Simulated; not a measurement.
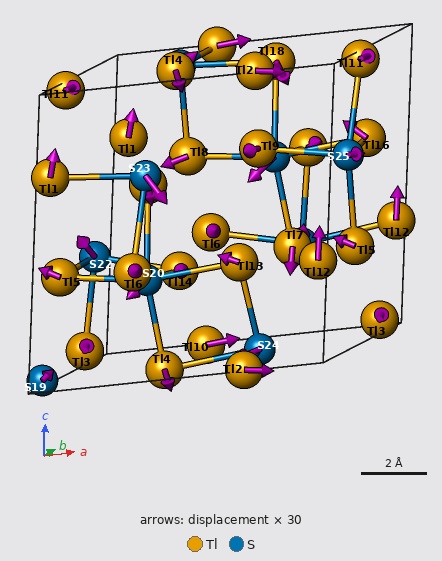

This is a relaxation of a crystal of Tl2S (set up in R3). The starting structure is drawn; purple arrows show the displacements, magnified 30 times.

A ball-and-stick model of the cell of the calculation, seen slightly off an axis.

The calculation used DFT, PBE, plane-wave PAW, default files, scalar-relativistic. (plane-wave cutoff 420 eV; k-point mesh 3 × 3 × 3; occupations fermi dirac; smearing width 0.02 eV; no spin polarisation; atoms relaxed in a fixed cell; force threshold 0.02 eV/Å; at most 60 steps)

Question: What did the optimiser do to the structure, and how much energy did it gain?

Answer: The atom that moves furthest is an S atom (0.043 Å along [−1 −1 −1]). Largest moves by element: S 0.043 Å, Tl 0.037 Å. The cell doesn't change. Among the contacts that change: S–Tl 2.845 → 2.879 Å, S–Tl 3.026 → 2.997 Å, S–Tl 2.825 → 2.852 Å, S–Tl 2.805 → 2.831 Å. The space group stays R3 (No. 146). The energy falls by 0.7 meV per atom in 3 geometry steps. The largest force component goes from 0.091 to 0.01 eV/Å. The run took 4.5 min on 1 thread of Intel(R) Xeon(R) Platinum 8259CL CPU @ 2.50GHz (Skylake/Cascade Lake) (shared host), peak memory 1.6 GiB.
